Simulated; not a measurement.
**Energy of BN along a shift of atoms along one path**

System: BN (P-4m2, 4 atoms in the cell).
Method: DFT r2SCAN, scalar-relativistic, plane waves, PAW, no spin polarisation.

The 5 runs differ only in the geometry, by a shift of atoms along one path in a fixed cell. The shift s is measured from run 3: B2 moves along the Cartesian direction (−1.00, 0.00, 0.00), and B1 with it in fixed proportion. The structure derives from a Materials Project entry.

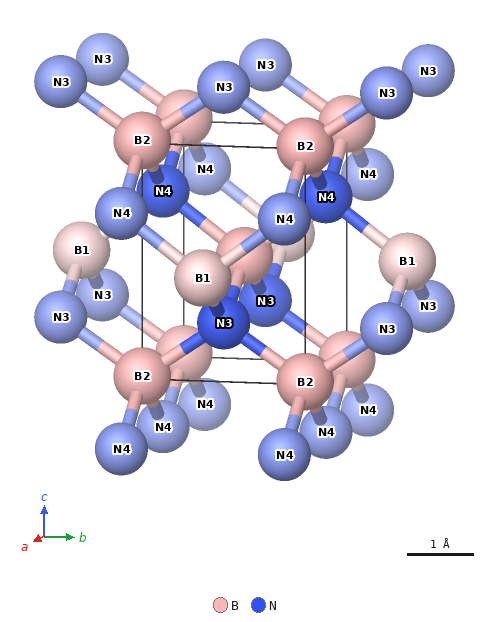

Figure 1. The structure of run 3 (ball-and-stick view of the cell of the calculation, seen slightly off an axis; neighbours outside the cell are drawn fainter; atoms are numbered from 1 in the order of the input). An atom can appear more than once, as a periodic image.

## Input of run 3
```yaml
crystal:
  lattice:
    - [0.0, -1.813001, -1.813001]
    - [0.0, 1.813001, -1.813001]
    - [3.626002, 0.0, 0.0]
  atoms:
    - { symbol: B, position: [0.5, 0.5, 0.4875896373] }
    - { symbol: B, position: [0.0, 0.0, 0.0124103627] }
    - { symbol: "N", position: [0.0, 0.5, 0.25] }
    - { symbol: "N", position: [0.5, 0.0, 0.75] }
basis:
  ecutwfc: 500
kpoints:
  mp_grid: { grid: [10, 10, 6] }
hamiltonian:
  xc: r2scan
scf:
  occupations: { method: gaussian, width: 0.05 }
output:
  forces: true
  stress: true
  eigenvalues: true
```

Command:
```bash
dft run input.yaml --threads 2 --pin off --max-ram 5120MiB --backend cpu --events-out ev --progress --plain --runs-dir out
```

Run 4 differs from it as follows:
```diff
-    - { symbol: B, position: [0.5, 0.5, 0.4875896373] }
-    - { symbol: B, position: [0.0, 0.0, 0.0124103627] }
+    - { symbol: B, position: [0.5, 0.5, 0.4958632124] }
+    - { symbol: B, position: [0.0, 0.0, 0.0041367876] }
```

## Results, with one run withheld

```csv
run,shift s of B2 (Å),"free energy per atom, from the lowest run given (meV)",pressure (GPa),gap on the mesh (eV),force along the path (eV/Å)
1,−0.0450,80.13,−2.30,3.16,9.450
2,−0.0300,47.58,−3.17,3.49,7.907
3,0.0000,0.00,−4.44,4.13,4.772
4,0.0300,?,?,?,?
5,0.1050,20.85,−3.88,3.82,−6.346
```

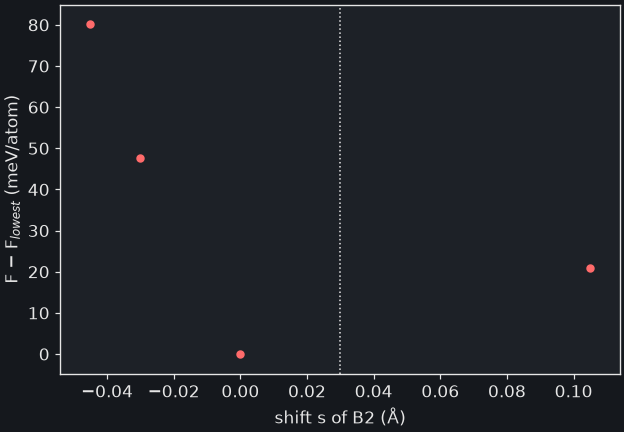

Figure 2. Free energy per atom of the runs given; the dotted line marks run 4.

Fit the runs given and predict run 4.

A quadratic polynomial in the coordinate, fitted to the 4 runs given, misses them by at most 0.06 meV per atom. With x = s − 0.0075, it reads F = −8.1343 − 989.23 x + 13195 x² (meV per atom). At run 4 it gives −23.71 meV per atom, and the run itself gives −23.89. The slope of the fit gives a force −dF/ds of 1.582 eV/Å along the path (summed over the atoms that move), and the printed forces give 1.595 eV/Å. The fit has its minimum at s = 0.0450 Å. The gap on the mesh lies between 3.16 eV (run 1) and 4.72 eV (run 4); run 4 has 4.72 eV. These are gaps of this functional on this mesh, which can miss the band edges; they aren't the measured gap.

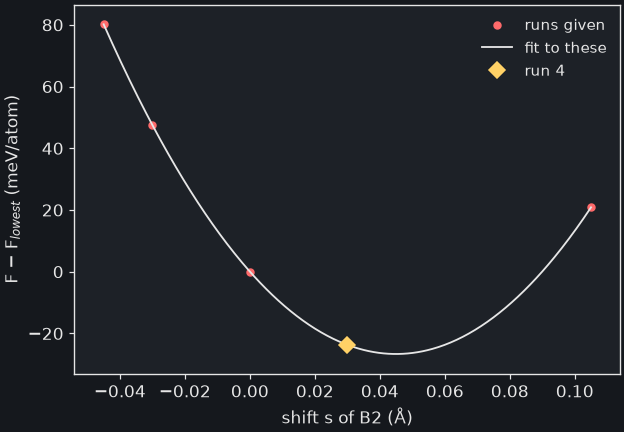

Figure 3. The fit and the withheld run.

## Output, shortened to warnings, some set-up lines, iterations and results (run 4)
```
Basis set: ecut = 500 eV, 609 PW (Γ), exchange–correlation on 80×80×108 points (64 copies of the dense FFT grid, shifted against one another)
Symmetry: 8 space group operations
k-points: 84 of 600 (time reversal used)
Initial density: superposition of atomic densities (neutral atoms: chi_scale 0, normalization atom), corrected by the library's trained network
[...]
SCF iter   1: F=—  HF=-1087.815324 eV  |F-HF|=—  |Δ(HF+E_count)|=         —  Δρ=1.18e-2  dr2=2.56e-2  dr2_τ=6.35e-1  ethr=1.77e-3  ⟨swp⟩=5.7  Hψ=5853  notcnv=0
SCF iter   2: F=—  HF=-1087.995505 eV  |F-HF|=—  |Δ(HF+E_count)|=   1.80e-1  Δρ=6.50e-3  dr2=3.65e-3  dr2_τ=4.99e-4  ethr=1.60e-4  ⟨swp⟩=2.1  Hψ=2702  notcnv=0
SCF iter   3: F=—  HF=-1087.996028 eV  |F-HF|=—  |Δ(HF+E_count)|=   5.23e-4  Δρ=1.74e-3  dr2=2.64e-4  dr2_τ=5.93e-5  ethr=2.28e-5  ⟨swp⟩=2.0  Hψ=1481  notcnv=0
SCF iter   4: F=—  HF=-1087.996063 eV  |F-HF|=—  |Δ(HF+E_count)|=   3.52e-5  Δρ=1.91e-4  dr2=5.69e-6  dr2_τ=7.18e-7  ethr=1.65e-6  ⟨swp⟩=2.1  Hψ=1690  notcnv=0
SCF iter   5: F=—  HF=-1087.996063 eV  |F-HF|=—  |Δ(HF+E_count)|=   8.43e-8  Δρ=1.08e-4  dr2=2.58e-6  dr2_τ=3.53e-7  ethr=3.56e-8  ⟨swp⟩=2.0  Hψ=1669  notcnv=0
SCF iter   6: F=—  HF=-1087.996063 eV  |F-HF|=—  |Δ(HF+E_count)|=   5.41e-7  Δρ=2.82e-5  dr2=1.39e-7  dr2_τ=3.89e-9  ethr=1.61e-8  ⟨swp⟩=2.2  Hψ=1465  notcnv=0
SCF iter   7: F=-1087.996063 eV  HF=-1087.996063 eV  |F-HF|=5.49e-9  |Δ(HF+E_count)|=   3.10e-8  Δρ=8.72e-6  dr2=1.20e-8  dr2_τ=1.09e-9  ethr=6.25e-10  ⟨swp⟩=5.1  Hψ=4730  …
SCF 1 converged in 7 iterations: F = -1087.996063 eV  dr2 = 1.20e-8
SCF converged after 7 iterations
Free energy (F): -1087.996063 eV
Harris-Foulkes:  -1087.996063 eV  (|F-HF|=5.49e-9)
Internal energy: -1087.996063 eV  (E = F + TS)
E sigma→0 (E₀):  -1087.996063 eV
Fermi energy:    13.229790 eV
--- Per-component energies (eV) ---
  E_band       = 42.277380
  E_kinetic    = 370.708960
  E_local      = -352.212350  (includes V_loc(G=0)·N_el)
  E_nonlocal   = 111.536578
  E_hartree    = 99.745677
  E_xc         = -184.328191
  E_vxc        = -255.109096  (∫ρ·V_xc dr)
  E_paw        = -418.794208  (= ΣΔE_a)
  E_vpaw       = -46.120361  (= ΣTr[D̂ρ^β])
  E_aug_tail   = 0.000041  (compensation charges beyond the density's cutoff)
  E_vtau       = 13.980833  (kinetic-family band-sum trace: ∫τ·v_τ [+ j·A + Jᵃ·Aᵃ] dr)
  E_ewald      = -714.556556
  E_core_change = -0.096013  (= ΣΔE_core)
  E_smearing   = -0.000000  (= −TS)
  E_closure    = -0.000000  (closes the sum)
  Σ components = -1087.996063   (vs F -1087.996063, Δ=0.00e0)
--- Forces (eV/Å), atoms counted from 1 ---
  atom   1  B      0.79757212    -0.00000000    -0.00000000
  atom   2  B     -0.79757212    -0.00000000    -0.00000000
  atom   3  N      0.00000000    -0.00000000     0.00000000
  atom   4  N      0.00000000     0.00000000     0.00000000
  max |Σ_I F_I| component: 2.22e-16 eV/Å
--- Stress (GPa, compression-positive) ---
       -5.207743       0.000000       0.000000
        0.000000      -5.011896      -0.000000
        0.000000      -0.000000      -5.011896
  P = ⅓ Tr σ = -5.0772 GPa (-50.772 kbar)
```

Time and hardware: 5 timed runs behind this (r2SCAN single point; inputs of 4 atoms) needed 5.3 to 6.2 s of wall time each (median 5.5 s), on 2 threads of Intel Xeon at 2.5 GHz (Skylake/Cascade Lake). The hosts were shared with other jobs. The program was a development build.
